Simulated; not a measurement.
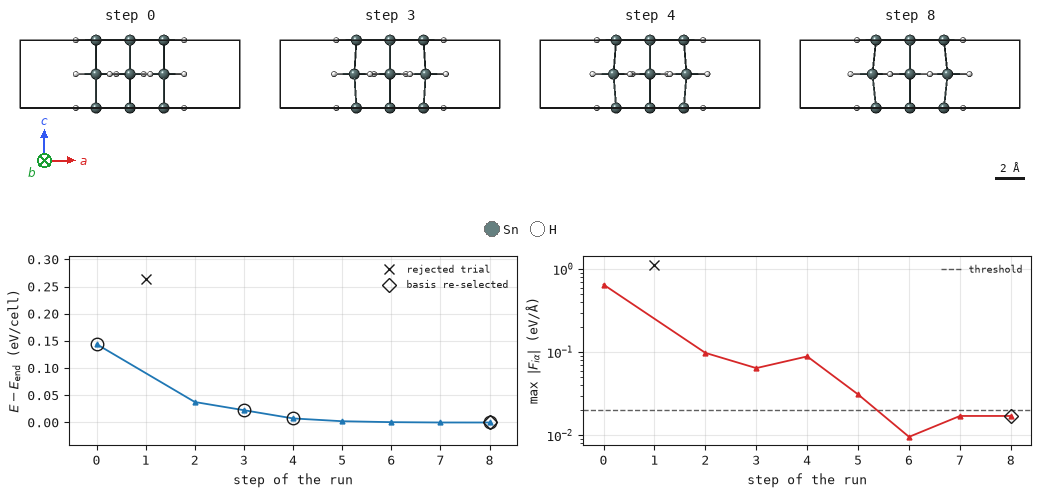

Frames of a relaxation of a wire of composition Sn3H4, marked on the history of the run. The picture is a ball-and-stick view of the cell of the calculation, with the vacuum cut short, seen along the b axis.

Case: wire along [1 1 0], 6 atoms a period, capped with H.

Method: DFT PBE, scalar-relativistic, plane waves, PAW. Set-up: plane-wave cutoff 420 eV; k-point mesh 1 × 1 × 12; occupations gaussian; smearing width 0.05 eV; no spin polarisation; cell relaxed at fixed a, b, alpha, beta, gamma; force threshold 0.02 eV/Å; at most 45 steps.

> What happens along the run?

Over 6 accepted moves (8 points after the start) the energy falls by 0.144 eV per cell of the calculation. The largest force component goes from 0.65 to 0.017 eV/Å. The line search rejected the trial step at point 1 of the run, counted from 0. The SCF was repeated once at an unchanged geometry on a basis and grid sized afresh for the cell, which shifted the energy by less than 0.05 meV per cell of the calculation at most. The largest moves relative to the centre of the atoms, 0.44 Å, are those of H atoms. By element the largest moves are H 0.44 Å, Sn 0.27 Å. The cell stays as it was. Near-neighbour distances that change, for instance: Sn–Sn 2.882 → 2.829 Å, H–Sn 1.720 → 1.738 Å. Bond angles that change, for instance: Sn–Sn–H 109.5° → 105.6°, Sn–Sn–Sn 109.5° → 112.5°, H–Sn–H 109.5° → 106.5°. The run took 69 s on 4 threads of Intel(R) Xeon(R) 6975P-C (Granite Rapids), with other jobs on the host, peak memory 2.1 GiB. Energy changes below include the shifts from bases selected anew. From step 0 to 3: H atoms move most (0.16 Å), energy −0.122 eV per cell of the calculation. From step 3 to 4: H atoms move most (0.13 Å), energy −15.1 meV per cell of the calculation. From step 4 to 8: H atoms move most (0.19 Å), energy −7.5 meV per cell of the calculation.
